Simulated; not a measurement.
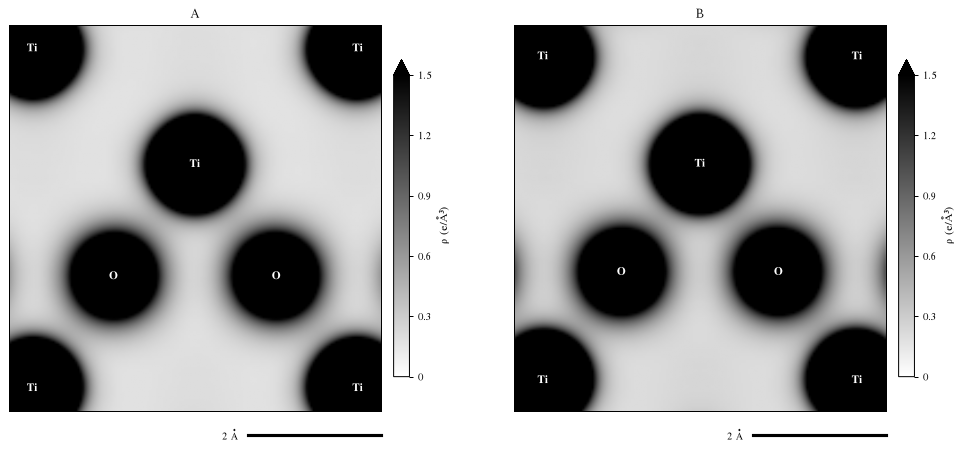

Ti3O. The valence charge density (pseudo) of two cells that differ in size and shape, on the (11̄0) plane of each (indices in the axes of the calculation cell), at one length scale and on one colour scale; one has 12.2 and the other 14.0 Å³ an atom.

Theory: DFT PBEsol, scalar-relativistic, plane waves, PAW.

In a PAW calculation such maps are meaningful between the atoms, not at the nuclei.

The larger cell:

```yaml
crystal:
  lattice:
    - [5.12685, 0.00000, 0.00000]
    - [-2.56342, 4.43998, 0.00000]
    - [0.00000, 0.00000, 4.91119]
  atoms:
    - { symbol: Ti, position: [0.00000, 0.67029, 0.75000] }
    - { symbol: Ti, position: [0.00000, 0.32971, 0.25000] }
    - { symbol: Ti, position: [0.67029, 0.00000, 0.75000] }
    - { symbol: Ti, position: [0.67029, 0.67029, 0.25000] }
    - { symbol: Ti, position: [0.32971, 0.32971, 0.75000] }
    - { symbol: Ti, position: [0.32971, 0.00000, 0.25000] }
    - { symbol: O, position: [0.00000, 0.00000, 0.50000] }
    - { symbol: O, position: [0.00000, 0.00000, 0.00000] }
```

The smaller cell: a = 4.886 Å, b = 4.886 Å, c = 4.740 Å, α = 90.00°, β = 90.00°, γ = 120.00°.

Question: Which panel shows the smaller cell, and what does the compression change?

Answer: Panel B is the smaller cell, by 12 % in volume. From the larger cell to the smaller, the shortest Ti–O contact goes from 2.09 to 2.02 Å, and the density at its midpoint from 0.48 to 0.57 e/Å³; the pressure goes from −6 to 17 GPa.

Wall-clock times with 8 atoms in the input: PBEsol single point, 24 s; PBEsol fixed-volume relaxation, 67 s. They ran on 2 threads of Intel Xeon Platinum 8488C (Sapphire Rapids). Launch command: `dft run input.yaml --threads 2 --pin off --max-ram 5120MiB --backend cpu --events-out ev --progress --plain --runs-dir out`. This isn't a like-for-like benchmark. The hosts were shared with other jobs. The program was a development build.
